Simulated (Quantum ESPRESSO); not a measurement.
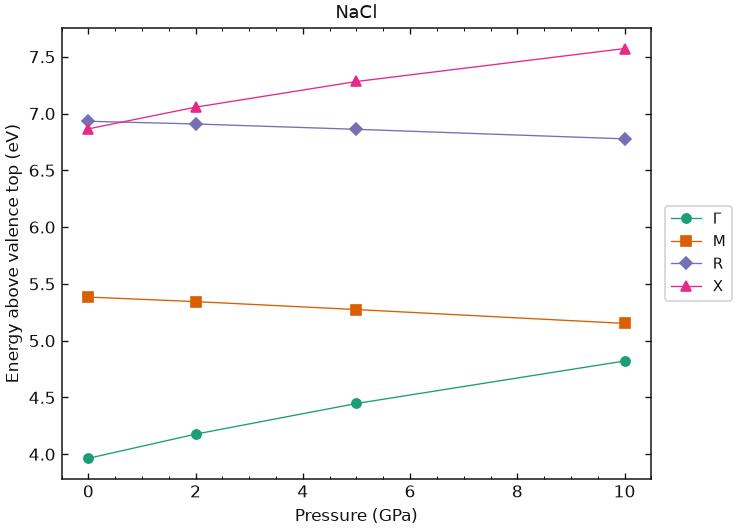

Lowest conduction level at each named k point, counted from the valence-band top at M.

System: CsCl-type NaCl, space group Pm-3m (No. 221), 2 atoms in the cell. Cell and atoms are relaxed at each pressure; at 0 GPa, cubic a = 3.450 Å. Quantum ESPRESSO 7.5; PBEsol, SSSP 1.3 efficiency PBE, no spin polarisation, no spin-orbit coupling, 8×8×8 k mesh, 857 eV cutoff.

### How does each level move from 0 GPa to 10 GPa?

Γ rises by 0.86 eV, M falls by 0.23 eV, R falls by 0.15 eV and X rises by 0.71 eV.

### Which of these conduction levels is lowest, and does that change?

The lowest is the one at Γ, over the whole range, so among these points the gap stays indirect.

### What are the pressure coefficients?

Straight lines through the points have slopes of +85 at Γ, −23 at M, −16 at R and +70 at X (meV per GPa). The points bend away from straight lines by up to 0.04 eV, so these are means over the range.

The values:
| pressure | Γ (eV) | M (eV) | R (eV) | X (eV) | volume (Å³/atom) |
| --- | --- | --- | --- | --- | --- |
| 0 GPa | 3.96 | 5.38 | 6.93 | 6.87 | 20.53 |
| 2 GPa | 4.18 | 5.34 | 6.91 | 7.06 | 19.33 |
| 5 GPa | 4.45 | 5.27 | 6.86 | 7.28 | 18.05 |
| 10 GPa | 4.82 | 5.15 | 6.78 | 7.57 | 16.62 |

The potentials were made for another functional. LDA, GGA and most meta-GGA functionals understate gaps. The usual form of NaCl is rocksalt.

Time and hardware: 4 timed runs behind this (PBEsol cell relaxation; inputs of 2 atoms) took 2.5 to 3.2 min of wall time each, on one thread of Arm Neoverse V1. Launch command: `OMP_NUM_THREADS=1 pw.x -in pw.in > pw.out`. The hosts were shared, so the times are rough.
